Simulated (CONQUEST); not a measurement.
# Ge: 7 runs along one coordinate

System: Ge (Fd-3m, 4 atoms in the cell).
Method: Kohn-Sham DFT of a periodic cell, PBE, PseudoDojo NC PBE, no spin polarisation (CONQUEST 1.3).

The 7 runs differ only in the geometry, by an even scaling of the cell at fixed fractional positions. The structure derives from an entry of the Crystallography Open Database.

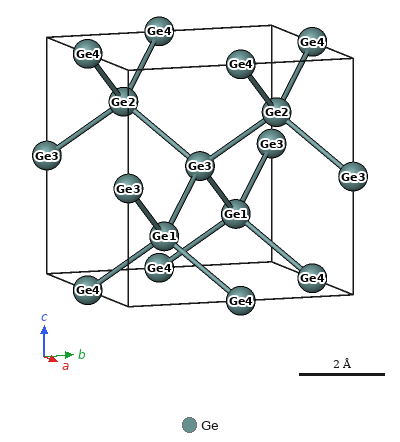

Figure 1. The structure of run 4 (ball-and-stick view of the cell 2 times as large as that of the calculation, set on its symmetry axes, seen slightly off an axis; atoms are numbered from 1 in the order of the input).

## Input of run 4
```
IO.Title Ge
IO.Coordinates coords.dat
IO.FractionalAtomicCoords T
IO.Iprint 2
IO.Iprint_init 1
General.NumberOfSpecies 1
General.PseudopotentialType hamann
AtomMove.TypeOfRun static
AtomMove.FullStress T
Grid.PointsAlongX 40
Grid.PointsAlongY 40
Grid.PointsAlongZ 60
DM.SolutionMethod diagon
Diag.MPMesh T
Diag.GammaCentred T
Diag.MPMeshX 7
Diag.MPMeshY 7
Diag.MPMeshZ 5
Diag.kT 0.00183747
minE.SCTolerance 1e-6
SC.MaxIters 100
IO.AtomChargeOutput T
%block ChemicalSpeciesLabel
1 72.610 Ge
%endblock
```

Command:
```bash
Conquest
```

Lattice vectors (Å) and fractional positions of run 4:
```
   4.000683    0.000000    0.000000
   0.000000    4.000683    0.000000
   0.000000    0.000000    5.657820
Ge  0.000000  0.500000  0.250000
Ge  0.500000  0.000000  0.750000
Ge  0.000000  0.000000  0.500000
Ge  0.500000  0.500000  0.000000
```

Run 5 has the same physical settings and fractional positions; its lattice vectors (Å) are:
```
   4.027178    0.000000    0.000000
   0.000000    4.027178    0.000000
   0.000000    0.000000    5.695290
```

## Results, with one run withheld

| run | volume per atom (Å³) | free energy per atom, from the lowest run given (meV) | pressure (GPa) | gap on the mesh (eV) |
| --- | --- | --- | --- | --- |
| 1 | 21.281 | 76.00 | 9.95 | 0.50 |
| 2 | 21.733 | 50.69 | 7.57 | 0.28 |
| 3 | 22.186 | 31.68 | 5.81 | 0.00 |
| 4 | 22.639 | 17.36 | 4.39 | 0.00 |
| 5 | 23.092 | ? | ? | ? |
| 6 | 23.545 | 1.29 | 1.17 | 0.00 |
| 7 | 23.997 | 0.00 | −0.06 | 0.00 |

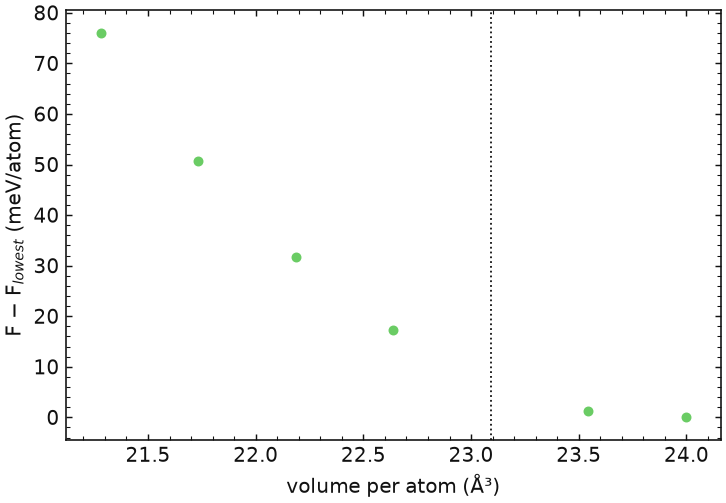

Figure 2. Free energy per atom of the runs given; the dotted line marks run 5.

Estimate the energy of run 5 from the others.

A cubic polynomial in V^(−2/3) (the Birch–Murnaghan form), fitted to the 6 runs given, misses them by at most 0.34 meV per atom. With x = V^(−2/3) − 0.12536 Å⁻², it reads F = 20.148 + 7865.8 x + 7.5166e+05 x² − 2.0315e+06 x³ (meV per atom). At run 5 it gives 7.24 meV per atom, and the run itself gives 7.29. The slope of the fit gives a pressure −dF/dV of 2.72 GPa there, and the run prints 2.76 GPa. The fit has its minimum at 23.986 Å³ per atom, where V d²F/dV² gives 67.2 GPa: the bulk modulus at this level, since symmetry fixes the shape and the positions. The gap on the mesh lies between 0.00 eV (run 3) and 0.50 eV (run 1); run 5 has 0.00 eV. These are gaps of this functional on this mesh, which can miss the band edges; they aren't the measured gap.

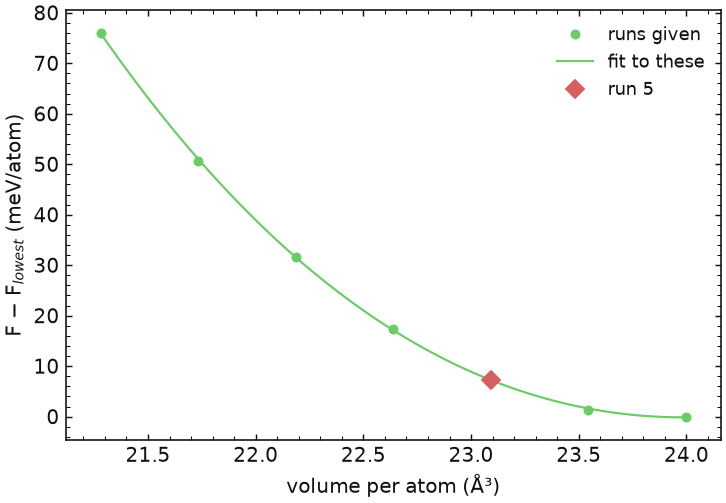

Figure 3. The fit and the withheld run.

## Some lines of the output (run 5)
```
[...]
      Using Fermi-Dirac smearing
          Free Energy (E-TS)               :      -357.187327749439305 Ha
          DFT Total Energy                 :      -357.186091705055162 Ha
          Free Energy (E-TS)               :      -357.186472576967219 Ha
          DFT Total Energy                 :      -357.186137293329864 Ha
          Free Energy (E-TS)               :      -357.186194753404493 Ha
          DFT Total Energy                 :      -357.186151668838363 Ha
          Free Energy (E-TS)               :      -357.186194470630767 Ha
          DFT Total Energy                 :      -357.186151502162716 Ha
          Free Energy (E-TS)               :      -357.186194304258322 Ha
          DFT Total Energy                 :      -357.186151346337851 Ha
      | Free Energy as E-TS      =      -357.186194304258322 Ha
      |* DFT total energy        =      -357.186151346337851 Ha
    force: Average pressure:      2.75969155 GPa
```

Notes: Points of doubt noted for this run: small atomic basis. With a small basis of atomic orbitals these values can differ much from converged plane-wave results.

Timing: 7 timed runs behind this (PBE equation of state) took 33 to 41 s of wall time each (median 37 s), on one thread of Intel Xeon Platinum 8259CL (Skylake/Cascade Lake). The hosts were shared, so the times are rough.
